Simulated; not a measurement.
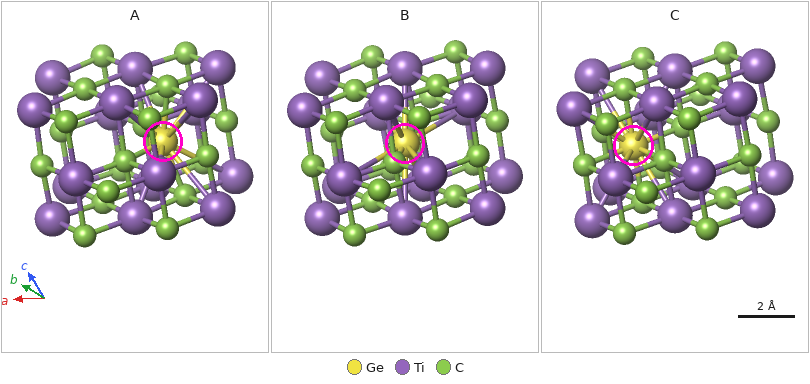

3 geometries from a converged minimum-energy path of a defect cell of composition Ti6GeC8 (15 atoms in the cell), shuffled. A ball-and-stick model of the atoms within 4.5 Å of the middle of the path, seen from a free direction. The moving atom is ringed, with any periodic copies. Bonds to atoms that aren't drawn are left out.

Theory: DFT PBE, scalar-relativistic, plane waves, PAW. Run with plane-wave cutoff 420 eV; k-point mesh 5 × 5 × 5; Gaussian smearing 0.1 eV; 5 movable images; climbing image.

**Which frame is the top of the path?**

B. In order along the path, whose images run from 0 to 6: C (image 0, 0.00 eV), B (image 3, +1.45 eV), A (image 5, +0.27 eV). The Ge atom travels furthest, 3.06 Å from end to end, along −a, on a straight line. At the highest image its nearest neighbour (C) is 1.78 Å away, against 2.16 Å at the start, and the surrounding atoms stand up to 0.21 Å off the mean of their end positions.

Limits of the set-up: the periodic images lie only 6.1 Å apart, so the values are limited by the cell's size.

Cost: 4 min on 4 threads of AMD EPYC 9R45 96-Core Processor (Zen 5), on a shared host, peak memory 3.3 GiB.
